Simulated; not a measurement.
**InSe: density, localisation and related maps**

Input file:

```
crystal:
  lattice:
    - [2.0, 1.1547005384, 8.44]
    - [-2.0, 1.1547005384, 8.44]
    - [0.0, -2.3094010768, 8.44]
  atoms:
    - { symbol: In, position: [0.8886, 0.8886, 0.8886] }
    - { symbol: In, position: [0.0, 0.0, 0.0] }
    - { symbol: Se, position: [0.1719, 0.1719, 0.1719] }
    - { symbol: Se, position: [0.3835, 0.3835, 0.3835] }
hamiltonian:
  xc: pbesol
  pseudopotentials: { kind: paw }
kpoints:
  mp_grid: { grid: [8, 8, 8] }
scf:
  occupations: { method: fermi_dirac, width: 0.05 }
output:
  forces: true
  stress: true
  eigenvalues: true
  write_density: true
  write_potential: true
  elf: true
  volumetric_format: npy
relax:
  f_tol: 0.01
  max_steps: 40
  cell: { stress_tol: 0.05, p_target: 2.0 }
```

Run with:

```sh
dft run input.yaml --threads 2 --pin off --max-ram 5632MiB --backend cpu --events-out ev --progress --plain --runs-dir out
```

Below, planes, directions and counts refer to the conventional cell (a = 3.96 Å, b = 3.96 Å, c = 24.13 Å, α = 90.00°, β = 90.00°, γ = 120.00°).

The fields are those of the run's last geometry, not of the input's.

Space group R3m.

These are results of an electronic-structure code, Kohn-Sham DFT of a periodic cell, PBEsol, built-in PAW, not measurements.

In a PAW calculation such maps are meaningful between the atoms, not at the nuclei.

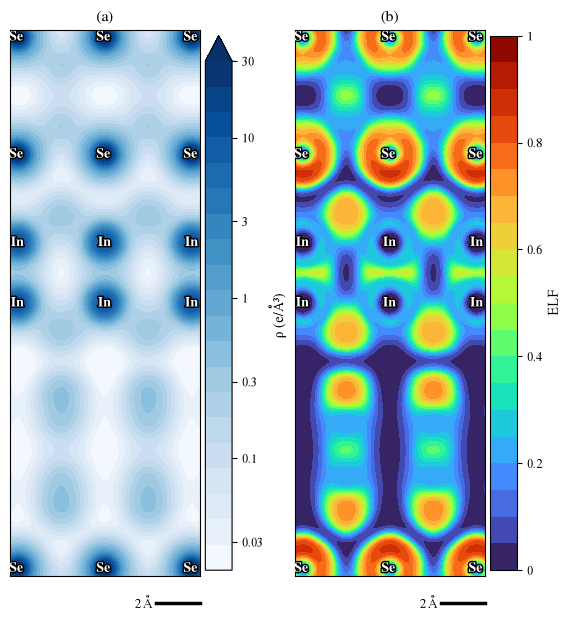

Figure 1. (a) valence charge density (pseudo); (b) ELF on the (100) plane of the conventional cell.

**What does the map show?**

The section cuts through In and Se sites. In–In (2.74 Å): ρ at the midpoint is about 0.36 e/Å³; the ELF reaches about 0.55 near the midpoint. Between the atoms the lowest density in this plane is 0.01 e/Å³. The ELF also peaks beside Se, away from the bonds: lone-pair regions.

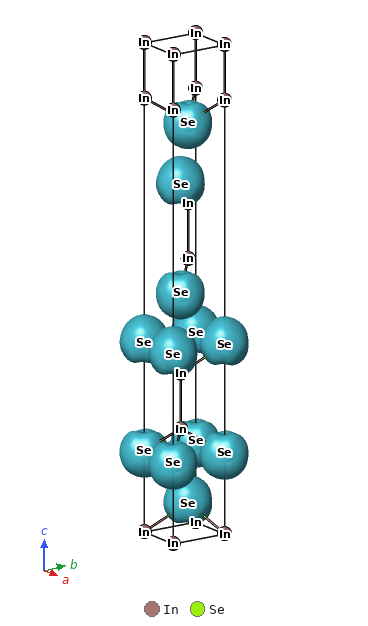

Figure 2. Isosurface of the electron localisation function at 0.7 (cyan), seen slightly off an axis. Only the valence region is drawn (cores and ρ < 0.01 e/Å³ removed). Sticks mark near contacts.

**Identify the bonds, lone pairs and shells in this picture.**

The ELF exceeds this value in six regions wrapped around Se (the valence shell of each), counted in one cell of 12 atoms. Regions shared between cells count once. Profiles from the grid: In–Se (2.62 Å): the ELF is about 0.50 at the midpoint.

**Does the calculation give a band gap?**

It is gapped, with a Kohn–Sham gap of 0.35 eV at the computed k-points (the band edges may lie off the mesh, which would make the gap smaller).

Cost: the PBEsol cell relaxation behind this (4 atoms in its input) took 2.4 min of wall time on 2 threads of AMD EPYC 7R43 (Zen 3), with a peak memory of 0.54 GiB. The host was shared with other jobs. The program was a development build.
